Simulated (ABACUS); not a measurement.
# TbS: 7 runs along one coordinate

System: TbS (Fm-3m, 2 atoms in the cell).
Method: Kohn-Sham DFT of a periodic cell, PBE, PseudoDojo NC SR 0.4.1 PBE standard, lanthanides 3+ (f in core), spin-polarised (ABACUS 3.10.1).

The 7 runs differ only in the geometry, by an even scaling of the cell at fixed fractional positions. The structure derives from an entry of the Crystallography Open Database.

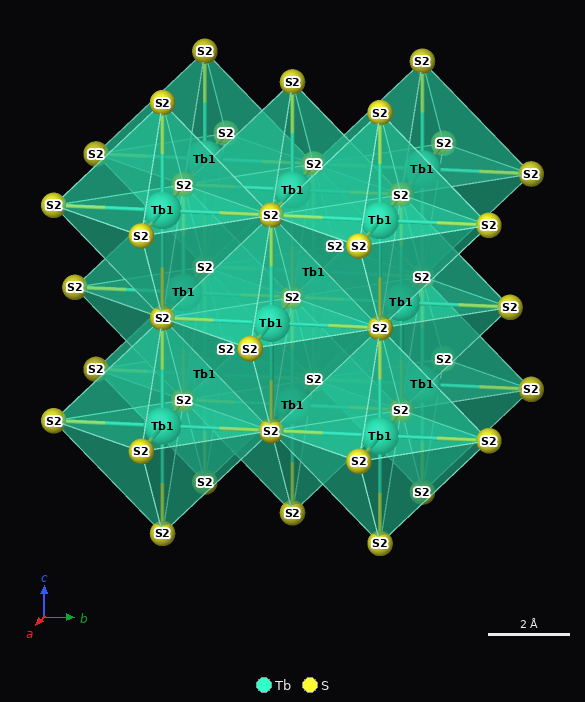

Figure 1. The structure of run 4 (polyhedral view of the cell 4 times as large as that of the calculation, set on its symmetry axes, seen slightly off an axis; polyhedra are completed across the faces of the cell; atoms are numbered from 1 in the order of the input).

## The input of run 4
```
INPUT_PARAMETERS
suffix              TbS
calculation         scf
basis_type          pw
pseudo_dir          ./
symmetry            1
dft_functional      pbe
ecutwfc             57
pseudo_rcut         10
nspin               2
nbands              13
ks_solver           dav
smearing_method     fd
smearing_sigma      0.00367493
scf_thr             1e-08
scf_nmax            100
mixing_type         broyden
mixing_beta         0.4
cal_force           1
cal_stress          1
kpar                4
```

## File STRU of run 4
```
ATOMIC_SPECIES
Tb 158.9254 Tb.upf
S 32.0600 S.upf

LATTICE_CONSTANT
1.8897261246

LATTICE_VECTORS
0.0000000000 2.7580000000 2.7580000000
2.7580000000 0.0000000000 2.7580000000
2.7580000000 2.7580000000 0.0000000000

ATOMIC_POSITIONS
Direct

Tb
0.0
1
0.0000000000 0.0000000000 0.0000000000 1 1 1 mag 0

S
0.0
1
0.5000000000 0.5000000000 0.5000000000 1 1 1 mag 0
```

## File KPT of run 4
```
K_POINTS
0
Gamma
8 8 8 0 0 0
```

Command:
```bash
OMP_NUM_THREADS=1 mpirun -np 4 abacus > log
```

Run 2 differs from it as follows:
```diff
-0.0000000000 2.7580000000 2.7580000000
-2.7580000000 0.0000000000 2.7580000000
-2.7580000000 2.7580000000 0.0000000000
+0.0000000000 2.7207251604 2.7207251604
+2.7207251604 0.0000000000 2.7207251604
+2.7207251604 2.7207251604 0.0000000000
```

## Results, with one run withheld

| run | volume per atom (Å³) | free energy per atom, from the lowest run given (meV) | pressure (GPa) |
| --- | --- | --- | --- |
| 1 | 19.720 | 38.83 | 8.60 |
| 2 | 20.140 | ? | ? |
| 3 | 20.559 | 7.47 | 3.53 |
| 4 | 20.979 | 1.06 | 1.38 |
| 5 | 21.398 | 0.00 | −0.56 |
| 6 | 21.818 | 3.75 | −2.30 |
| 7 | 22.238 | 11.82 | −3.86 |

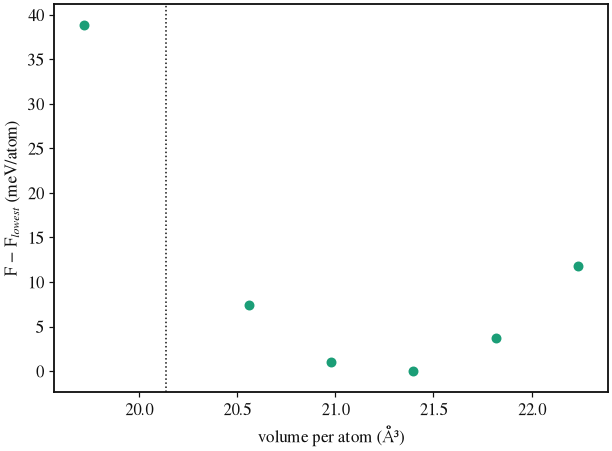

Figure 2. Free energy per atom of the runs given; the dotted line marks run 2.

What should run 2 give?

A cubic polynomial in V^(−2/3) (the Birch–Murnaghan form), fitted to the 6 runs given, misses them by under 0.01 meV per atom. With x = V^(−2/3) − 0.13100 Å⁻², it reads F = 0.27858 + 1283.4 x + 8.4759e+05 x² + 1.4259e+06 x³ (meV per atom). At run 2 it gives 19.81 meV per atom, and the run itself gives 19.84. The slope of the fit gives a pressure −dF/dV of 5.94 GPa there, and the run prints 5.93 GPa. The fit has its minimum at 21.275 Å³ per atom, where V d²F/dV² gives 95.9 GPa: the bulk modulus at this level, since symmetry fixes the shape and the positions.

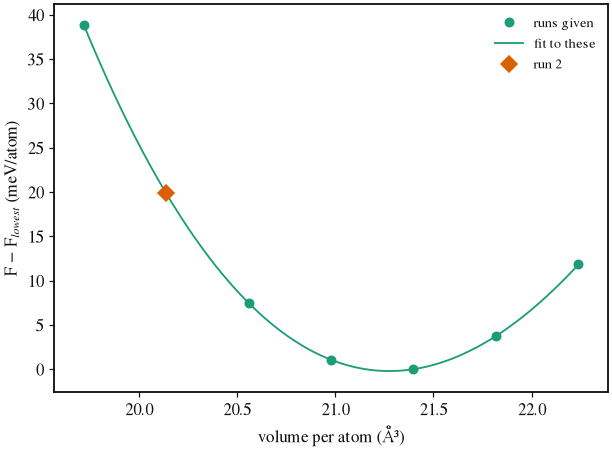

Figure 3. The fit and the withheld run.

## Some lines of the output (run 2)
```
[...]
 E_Fermi        0.9716714439         13.2202682209
 E_Fermi        0.9765980622         13.2872983022
 E_Fermi        0.9771494248         13.2947999754
 E_Fermi        0.9778965196         13.3049647206
 E_Fermi        0.9789918352         13.3198672547
 E_Fermi        0.9792869698         13.3238827666
 E_Fermi        0.9793354574         13.3245424742
 E_Fermi        0.9793705200         13.3250195248
 E_KS(sigma->0) -107.6585380311      -1464.7695555731
 E_Fermi        0.9793776297         13.3251162582
 final etot is -1464.7740109 eV
 EFERMI = 13.325116258 eV
 TOTAL-PRESSURE: 59.307310 KBAR
 !FINAL_ETOT_IS -1464.7740109183760069 eV
```

Notes: Points of doubt noted for this run: f electrons in core.

Timing: 7 timed runs behind this (PBE equation of state; inputs of 2 atoms) took 12 to 18 s of wall time each (median 12 s), on 4 MPI ranks of Intel Xeon Platinum 8259CL (Skylake/Cascade Lake). The hosts were shared, so the times are rough.
